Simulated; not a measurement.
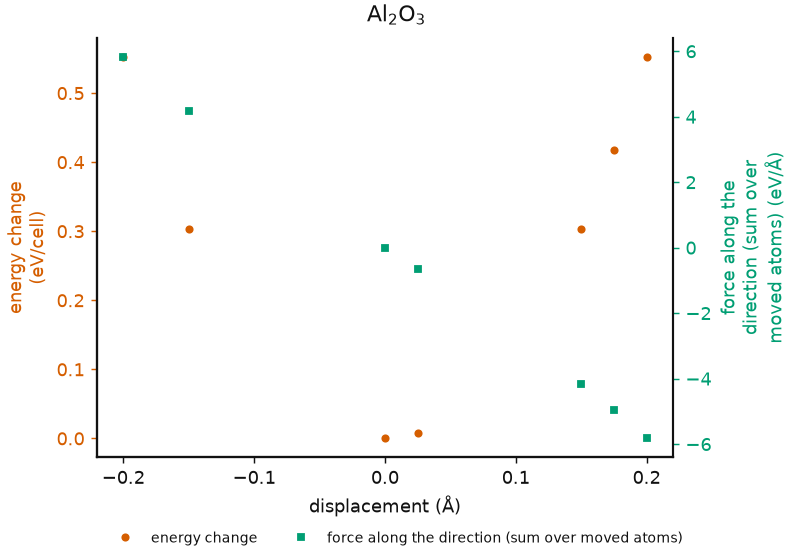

Plotted: energy change and force along the direction (sum over moved atoms) against displacement for Al₂O₃, space group P-3m1 (No. 164).

Structure:
```
CELL_PARAMETERS angstrom
2.99632 0.00000 0.00000
-1.49816 2.59489 0.00000
0.00000 0.00000 7.44895
ATOMIC_POSITIONS crystal
Al 0.00000 0.00000 0.27529
Al 0.00000 0.00000 0.72471
O 0.33333 0.66667 0.19534
O 0.66667 0.33333 0.80466
O 0.00000 0.00000 0.50000
```

Computed with an electronic-structure code: all atoms of one element of a crystal moved along a line, all else fixed, by plane-wave density functional theory with PAW datasets, free energies less that of the undisturbed cell; scalar-relativistic. Level: PBE with D3(BJ), no spin polarisation.

wave cutoff 420 eV; k mesh 12×12×4; occupations Gaussian; smearing width 0.05 eV; k shift (0, 0, 0) (mesh steps); start relaxed; moved element O; direction (0.7071, −0.7071, 0) (Cartesian unit vector).

The points at displacement −0.15, −0.05, 0.1 and 0.2 follow from computed ones by symmetry.

The points at displacement −0.100 Å, −0.050 Å, 0.050 Å, 0.075 Å, 0.100 Å and 0.125 Å are left out of the plot. What values does the calculation give there?

| displacement (Å) | energy change (eV/cell) | force along the direction (sum over moved atoms) (eV/Å) |
| --- | --- | --- |
| −0.100 | 0.1325 | 2.7 |
| −0.050 | 0.0328 | 1.3 |
| 0.050 | 0.0328 | −1.3 |
| 0.075 | 0.0741 | −2.0 |
| 0.100 | 0.1325 | −2.7 |
| 0.125 | 0.2086 | −3.4 |

Run times: 9 of the runs behind this (PBE+D3(BJ) single point; inputs of 5 atoms) needed 4.7 to 26 s of wall time each (median 23 s), on one thread of Arm Neoverse V2. Launch command: `dft run input.yaml --threads 1 --pin off --max-ram 2560MiB --backend cpu --events-out ev --progress --plain --runs-dir out`. The hosts were shared, and the program was a development build.
